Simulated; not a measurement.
# From ZrO₂ to ZrSe₂

System: ZrO₂ (3 atoms in the cell).
Method of run 1: DFT PBE, scalar-relativistic, plane waves, PAW, no spin polarisation.
System of run 2: ZrSe₂ (P-3m1, 3 atoms in the cell).

On run 1: The structure was made by swapping elements on the sites of another compound; it need not be a known phase. On run 2: The structure derives from an entry of the Crystallography Open Database. Text and figures count atoms from 1; the logs count them from 0 in places.

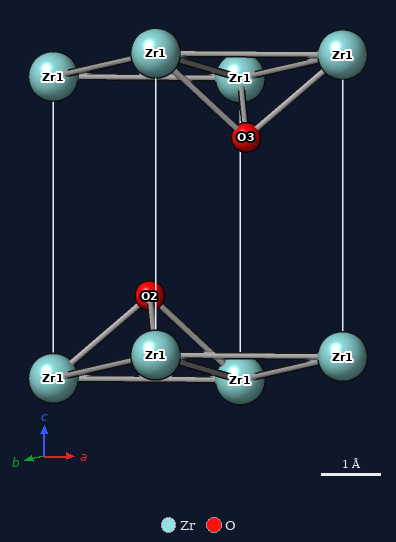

The structure as given in the input (ball-and-stick view of the cell of the calculation, seen at an oblique angle; atoms are numbered from 1 in the order of the input).

**The input, run 1**
```yaml
crystal:
  lattice:
    - [3.2124608626, 0.0, 0.0]
    - [-1.6062304313, 2.7820727156, 0.0]
    - [0.0, 0.0, 5.2373796286]
  atoms:
    - { symbol: Zr, position: [0.0, 0.0, 0.0] }
    - { symbol: O, position: [0.3333333333, 0.6666666667, 0.25] }
    - { symbol: O, position: [0.6666666667, 0.3333333333, 0.75] }
basis:
  ecutwfc: 420
kpoints:
  mp_grid: { grid: [6, 6, 4] }
hamiltonian:
  xc: pbe
scf:
  occupations: { method: gaussian, width: 0.1 }
output:
  forces: true
  stress: true
  eigenvalues: true
```

Launched with:
```bash
dft run input.yaml --threads 1 --pin off --max-ram 1331MiB --backend cpu --events-out ev --progress --plain --runs-dir out
```

Hardware: 1 thread of an x86-64 CPU, shared host.

**Output, shortened to warnings, some set-up lines, iterations and results (run 1)**
```
Basis set: ecut = 420 eV, 941 PW (Γ), exchange–correlation on 48×48×72 points (8 copies of the dense FFT grid, shifted against one another)
Symmetry: 12 space group operations
k-points: 24 of 144
Initial density: superposition of atomic densities (neutral atoms: chi_scale 0, normalization atom), corrected by the library's trained network
[...]
SCF iter   1: F=—  HF=-5321.807181 eV  |F-HF|=—  |Δ(HF+E_count)|=         —  Δρ=2.40e-3  dr2=2.51e-3  ethr=1.77e-3  ⟨swp⟩=5.8  Hψ=1937  notcnv=0
SCF iter   2: F=—  HF=-5321.806251 eV  |F-HF|=—  |Δ(HF+E_count)|=   9.29e-4  Δρ=1.16e-3  dr2=5.23e-4  ethr=1.05e-5  ⟨swp⟩=2.5  Hψ=784  notcnv=0
SCF iter   3: F=—  HF=-5321.806353 eV  |F-HF|=—  |Δ(HF+E_count)|=   1.02e-4  Δρ=1.45e-3  dr2=1.15e-3  ethr=2.18e-6  ⟨swp⟩=2.0  Hψ=562  notcnv=0
SCF iter   4: F=—  HF=-5321.806172 eV  |F-HF|=—  |Δ(HF+E_count)|=   1.81e-4  Δρ=2.83e-4  dr2=2.25e-5  ethr=2.18e-6  ⟨swp⟩=2.0  Hψ=528  notcnv=0
SCF iter   5: F=—  HF=-5321.806142 eV  |F-HF|=—  |Δ(HF+E_count)|=   2.96e-5  Δρ=4.91e-5  dr2=3.86e-7  ethr=9.38e-8  ⟨swp⟩=2.7  Hψ=617  notcnv=0
SCF iter   6: F=-5321.806143 eV  HF=-5321.806143 eV  |F-HF|=8.51e-9  |Δ(HF+E_count)|=   3.85e-7  Δρ=7.97e-6  dr2=9.56e-9  ethr=4.17e-10  ⟨swp⟩=6.1  Hψ=1837  notcnv=0
SCF 1 converged in 6 iterations: F = -5321.806143 eV  dr2 = 9.56e-9
SCF converged after 6 iterations
Free energy (F): -5321.806143 eV
Harris-Foulkes:  -5321.806143 eV  (|F-HF|=8.51e-9)
Internal energy: -5321.806143 eV  (E = F + TS)
E sigma→0 (E₀):  -5321.806143 eV
Fermi energy:    6.958294 eV
--- Per-component energies (eV) ---
  E_band       = -194.967364
  E_kinetic    = 673.272599
  E_local      = -1675.474369  (includes V_loc(G=0)·N_el)
  E_nonlocal   = 171.409538
  E_hartree    = 580.462053
  E_xc         = -307.920947
  E_vxc        = -377.248054  (∫ρ·V_xc dr)
  E_paw        = -3266.955044  (= ΣΔE_a)
  E_vpaw       = -147.855771  (= ΣTr[D̂ρ^β])
  E_aug_tail   = 0.004725  (compensation charges beyond the density's cutoff)
  E_ewald      = -1496.604698
  E_smearing   = -0.000000  (= −TS)
  E_closure    = 0.000000  (closes the sum)
  Σ components = -5321.806143   (vs F -5321.806143, Δ=0.00e0)
--- Forces (eV/Å), atoms counted from 1 ---
  atom   1  Zr     0.00000000    -0.00000000     0.00000000
  atom   2  O     -0.00000000    -0.00000000    -4.43708027
  atom   3  O      0.00000000     0.00000000     4.43708027
  max |Σ_I F_I| component: 8.88e-16 eV/Å
--- Stress (GPa, compression-positive) ---
       -7.888370      -0.000000      -0.000000
       -0.000000      -7.888370       0.000000
       -0.000000       0.000000     -38.162784
  P = ⅓ Tr σ = -17.9798 GPa (-179.798 kbar)
```

The input of run 2 differs as follows (lines with − go, lines with + come):
```diff
-    - [3.2124608626, 0.0, 0.0]
-    - [-1.6062304313, 2.7820727156, 0.0]
-    - [0.0, 0.0, 5.2373796286]
+    - [3.7979980586, 0.0, 0.0]
+    - [-1.8989990293, 3.2891628022, 0.0]
+    - [0.0, 0.0, 6.192]
-    - { symbol: O, position: [0.3333333333, 0.6666666667, 0.25] }
-    - { symbol: O, position: [0.6666666667, 0.3333333333, 0.75] }
+    - { symbol: Se, position: [0.3333333333, 0.6666666667, 0.25] }
+    - { symbol: Se, position: [0.6666666667, 0.3333333333, 0.75] }
```

Predict how the results change.

The total energies belong to different systems, so their difference says nothing on which is more stable or more accurate. The gap on the mesh goes from 2.46 to 0.37 eV. The pressure goes from −17.98 to 2.01 GPa. The largest force goes from 4.437 to 0.273 eV/Å. The volume per atom goes from 15.60 to 25.78 Å³. The number of SCF iterations is the same. The plane waves at Γ go from 941 to 1521.

**Output, shortened to warnings, some set-up lines, iterations and results (run 2)**
```
Basis set: ecut = 420 eV, 1521 PW (Γ), exchange–correlation on 54×54×90 points (8 copies of the dense FFT grid, shifted against one another)
Symmetry: 12 space group operations
k-points: 24 of 144
Initial density: superposition of atomic densities (neutral atoms: chi_scale 0, normalization atom), corrected by the library's trained network
[...]
SCF iter   1: F=—  HF=-15126.023444 eV  |F-HF|=—  |Δ(HF+E_count)|=         —  Δρ=1.26e-3  dr2=1.27e-3  ethr=1.77e-3  ⟨swp⟩=5.3  Hψ=2546  notcnv=0
SCF iter   2: F=—  HF=-15126.023406 eV  |F-HF|=—  |Δ(HF+E_count)|=   3.79e-5  Δρ=6.59e-4  dr2=2.84e-4  ethr=2.90e-6  ⟨swp⟩=2.2  Hψ=1352  notcnv=0
SCF iter   3: F=—  HF=-15126.023546 eV  |F-HF|=—  |Δ(HF+E_count)|=   1.40e-4  Δρ=2.48e-4  dr2=6.09e-5  ethr=6.46e-7  ⟨swp⟩=2.0  Hψ=1133  notcnv=0
SCF iter   4: F=—  HF=-15126.023560 eV  |F-HF|=—  |Δ(HF+E_count)|=   1.33e-5  Δρ=8.74e-5  dr2=5.82e-6  ethr=1.38e-7  ⟨swp⟩=2.0  Hψ=821  notcnv=0
SCF iter   5: F=—  HF=-15126.023565 eV  |F-HF|=—  |Δ(HF+E_count)|=   5.84e-6  Δρ=2.03e-5  dr2=5.81e-7  ethr=1.32e-8  ⟨swp⟩=3.0  Hψ=1076  notcnv=0
SCF iter   6: F=-15126.023566 eV  HF=-15126.023566 eV  |F-HF|=3.35e-8  |Δ(HF+E_count)|=   2.24e-7  Δρ=6.03e-6  dr2=2.76e-8  ethr=2.27e-10  ⟨swp⟩=6.8  Hψ=2615  notcnv=0
SCF 1 converged in 6 iterations: F = -15126.023566 eV  dr2 = 2.76e-8
SCF converged after 6 iterations
Free energy (F): -15126.023566 eV
Harris-Foulkes:  -15126.023566 eV  (|F-HF|=3.35e-8)
Internal energy: -15126.023515 eV  (E = F + TS)
E sigma→0 (E₀):  -15126.023540 eV
Entropy (-TS):   -0.000051 eV (-0.017 meV/atom)
Fermi energy:    8.879820 eV
--- Per-component energies (eV) ---
  E_band       = -897.632024
  E_kinetic    = 570.747703
  E_local      = -5900.241630  (includes V_loc(G=0)·N_el)
  E_nonlocal   = -1114.214492
  E_hartree    = 2787.564083
  E_xc         = -371.395649
  E_vxc        = -388.923455  (∫ρ·V_xc dr)
  E_paw        = -6775.179642  (= ΣΔE_a)
  E_vpaw       = 359.868203  (= ΣTr[D̂ρ^β])
  E_aug_tail   = -0.001166  (compensation charges beyond the density's cutoff)
  E_ewald      = -4323.302722
  E_smearing   = -0.000051  (= −TS)
  E_closure    = 0.000000  (closes the sum)
  Σ components = -15126.023566   (vs F -15126.023566, Δ=0.00e0)
--- Forces (eV/Å), atoms counted from 1 ---
  atom   1  Zr    -0.00000000     0.00000000     0.00000000
  atom   2  Se     0.00000000     0.00000000     0.27255201
  atom   3  Se    -0.00000000    -0.00000000    -0.27255201
  max |Σ_I F_I| component: 2.31e-18 eV/Å
--- Stress (GPa, compression-positive) ---
        1.515682       0.000000       0.000000
        0.000000       1.515682      -0.000000
        0.000000      -0.000000       2.997892
  P = ⅓ Tr σ = 2.0098 GPa (20.098 kbar)
```

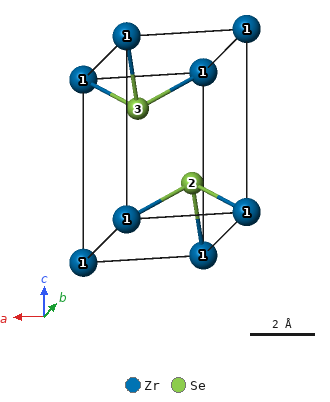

The input structure of run 2 (ball-and-stick view of the cell of the calculation, seen at an oblique angle; atoms are numbered from 1 in the order of the input).

**The two runs side by side**

| quantity | run 1 | run 2 |
| --- | --- | --- |
| outcome | converged | converged |
| free energy per atom (eV) | −1773.9354 | −5042.0079 |
| gap on the mesh (eV) | 2.46 | 0.37 |
| pressure (GPa) | −17.98 | 2.01 |
| volume per atom (Å³) | 15.60 | 25.78 |
| largest force (eV/Å) | 4.437 | 0.273 |
| SCF iterations | 6 | 6 |
| irreducible k-points | 24 | 24 |
| plane waves at Γ | 941 | 1521 |
| wall time (shared host) | 2.4 s | 4.8 s |
